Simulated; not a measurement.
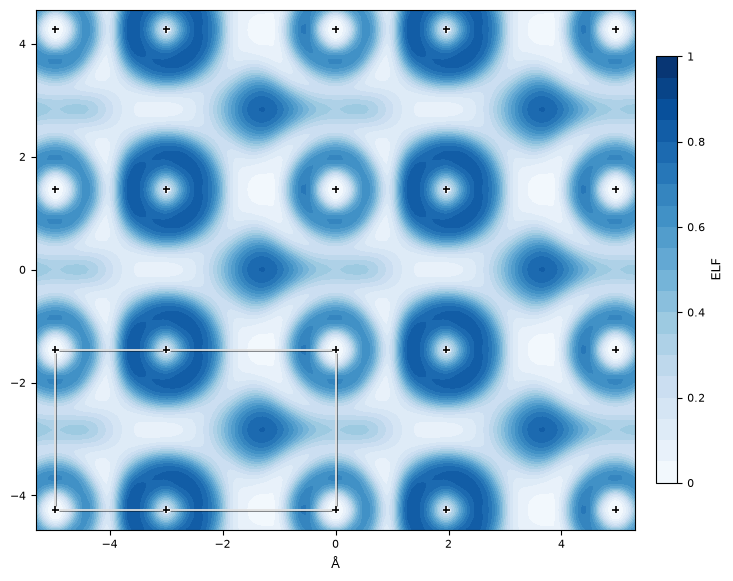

The ELF on a plane through atoms (crosses mark nuclei in the plane).

Level of theory: DFT PBEsol, scalar-relativistic, plane waves, PAW.

Candidates:
A. TiO, a = 4.96 Å, b = 4.96 Å, c = 2.84 Å, α = 90.00°, β = 90.00°, γ = 120.00°. Space group P-62m; a cell that goes back to a database of computed crystals (as listed there, or changed since), not necessarily the ambient phase; computed without spin polarisation.
B. Si₁₁W₈, a = 5.82 Å, b = 5.85 Å, c = 8.74 Å, α = 71.76°, β = 80.94°, γ = 81.46°. Space group P1; a generated structure, not necessarily the stable one.

> Which system is this?

Candidate A: TiO on the (100) plane of the conventional cell, which holds Ti and O. Ti–O (1.96 Å): the ELF peaks at about 0.85 in the valence shell of O, 0.6 Å from its nucleus, and is about 0.20 at the midpoint; no shared electron pair shows on this line. Ti–Ti (2.84 Å): the ELF is about 0.35 at the midpoint.

Wall-clock times: PBEsol single point (19 atoms), 57 s on 4 threads of Arm Neoverse V2; PBEsol cell relaxation (6 atoms), 3.7 min on one thread of Arm Neoverse V1. Each time covers all that its run computed. The hosts were shared, and the program was a development build.
